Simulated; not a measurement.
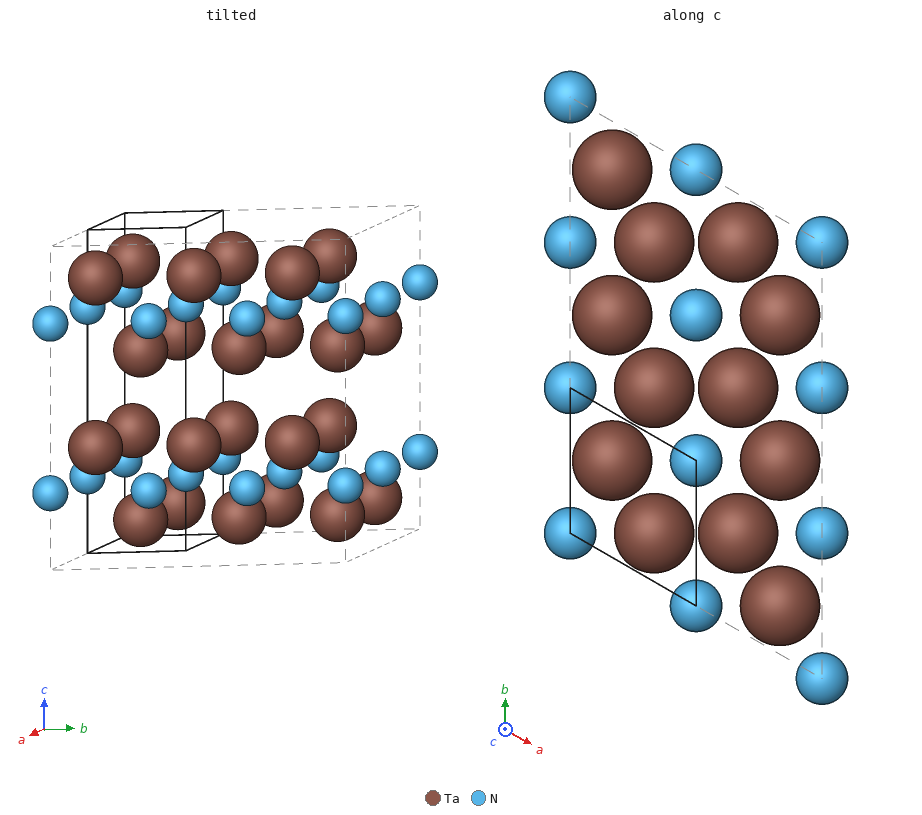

Spheres-only drawing of the structure, looking slightly off an axis and along the c axis. The solid box is one conventional unit cell, and 2×3×1 cells are shown. Cell: a = 3.101 Å, b = 3.101 Å, c = 10.264 Å, α = 90.00°, β = 90.00°, γ = 120.00°.

Notes on the structure:

- Its composition is Ta2N.
- The lattice is primitive hexagonal and the space group P-3m1 (No. 164).
- Cell content: 4 Ta, 2 N, that is 2 formula units.

Its origin is a structure listed in the Materials Project. The crystal was then opened or pressed together across a cut. A calculation with the program used it as input.

At this level of theory the run's own cell isn't at rest (stretched, at -7 GPa and forces up to 1.8 eV/Å), so its distances can differ from those at equilibrium, the more so the softer the solid.

The PBE single point behind this (6 atoms in its input) took 23 s of wall time on 2 threads of Intel Xeon at 2.5 GHz (Skylake/Cascade Lake), with a peak memory of 0.62 GiB. The host was shared with other jobs. The program was a development build.
